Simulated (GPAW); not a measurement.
Input of the run:

```python
from ase import Atoms
from ase.dft.bandgap import bandgap
from ase.io import write
from ase.units import GPa
from gpaw import GPAW, PW, setup_paths

setup_paths.insert(0, '.')

atoms = Atoms(['Hf', 'O', 'O'],
              cell=[[0.0, 2.5575, 2.5575],
                    [2.5575, 0.0, 2.5575],
                    [2.5575, 2.5575, 0.0]],
              scaled_positions=[[0.0, 0.0, 0.0],
                                [0.75, 0.75, 0.75],
                                [0.25, 0.25, 0.25]],
              pbc=True)

calc = GPAW(mode=PW(800),
            xc='PBEsol',
            kpts={'size': (9, 9, 9), 'gamma': True},
            occupations={'name': 'fermi-dirac', 'width': 0.05},
            setups={'Hf': ':d,3.0'},
            nbands=24,
            convergence={'density': 1e-05, 'energy': 1e-05},
            maxiter=150,
            txt='gpaw.txt')
atoms.calc = calc
energy = atoms.get_potential_energy()
forces = atoms.get_forces()
stress = atoms.get_stress()
calc.write('gs.gpw')
write('result.traj', atoms)
print(f'Energy: {energy:.6f} eV')
print('Forces (eV/A):')
print(forces.round(4))
print('Stress (GPa):', (stress / GPa).round(3))
print('Fermi level:', round(calc.get_fermi_level(), 4), 'eV')
print(f'Gap: {bandgap(calc)[0]:.4f} eV, direct: {bandgap(calc, direct=True)[0]:.4f} eV')

path = atoms.cell.bandpath('GXWKGLUWLK,UX', npoints=80, eps=1e-4)
bs_calc = calc.fixed_density(kpts=path, symmetry='off', nbands=35,
                             convergence={'bands': 'CBM+6.0', 'eigenstates': 1e-6}, txt='bands.txt')
bs = bs_calc.band_structure()
bs.write('bs.json')
print(f'Gap on the path: {bandgap(bs_calc)[0]:.4f} eV')
```

System: fluorite-type HfO2, space group Fm-3m, 3 atoms in the primitive cell.

GPAW 26.7.0; PBEsol, Hf d U = 3 eV, PAW data sets generated in the run's folder for this functional, no spin polarisation, no spin-orbit coupling, 9×9×9 k mesh, 800 eV cutoff.

What will the band structure and density of states look like? The path is Γ–X–W–K–Γ–L–U–W–L–K|U–X.

The material is gapped. The gap along this path is 4.16 eV and direct: both edges lie at X. The top valence level at X is a single band, not degenerate (spin aside). The top valence band spans 1.9 eV and the lowest conduction band 1.4 eV. The direct gaps are 5.10 eV at U, 5.10 eV at K and 7.35 eV at L.

Spin-orbit coupling is left out, which matters for Hf. The usual form of HfO2 is monoclinic (baddeleyite).

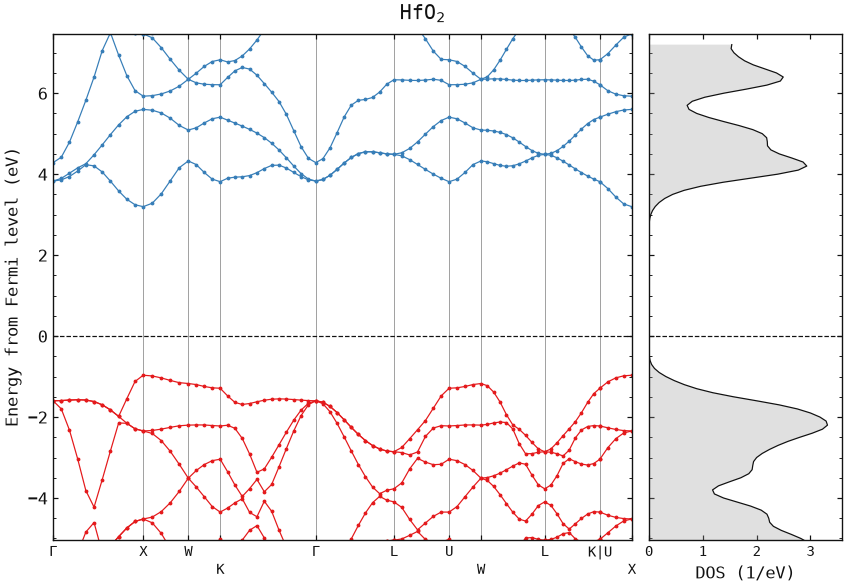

Band structure and density of states. Energies are counted from the Fermi level. The DOS curve is built from the levels of the k mesh with Gaussians 0.55 eV wide, which also blur the band edges; ripples of that width can come from the mesh.

Run time: the PBEsol+U band structure behind this (3 atoms in its input) took 75 s (wall time) on one thread of Arm Neoverse V1. The host was shared with other jobs.
